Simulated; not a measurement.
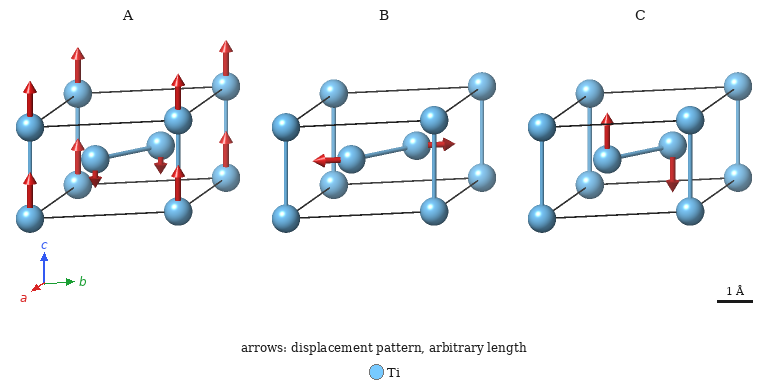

Three optical modes of a crystal of Ti relaxed at 3 GPa at the zone centre, in no order (one member of each degenerate set). Displacements are drawn as red arrows; their common scale and sign are arbitrary. A ball-and-stick model of the cell of the calculation, seen slightly off an axis.

All numbers below come from an electronic-structure code, DFT LDA, scalar-relativistic, plane waves, PAW. Settings: plane-wave cutoff 420 eV; k-point mesh 12 × 12 × 14; occupations fermi dirac; smearing width 0.15 eV; target pressure 3 GPa; no spin polarisation.

The frequencies depend somewhat on the k-mesh and the smearing.

Rank the modes by frequency, softest first.

Answer. C (125 cm⁻¹), B (195 cm⁻¹), A (224 cm⁻¹). C, B₁g: The Ti (1a) atoms stay at rest; all motion is along c; atoms of one kind move against one another, with no net shift of their sublattice. B, E₂g: The Ti (1a) atoms stay at rest; all motion is along b; atoms of one kind move against one another, with no net shift of their sublattice. A, A₂u: The Ti (1a) sublattice moves against the Ti (2d) sublattice, along c. The crystal is metallic in this run.

The LDA phonon run behind this took 4.3 min (wall time) on one thread of AMD EPYC 7R43 (Zen 3), with a peak memory of 1.6 GiB. The command was `dft run input.yaml --threads 1 --pin off --max-ram 3072MiB --backend cpu --events-out ev --progress --plain --runs-dir out`. The host was shared, so the time is rough. The program was a development build.
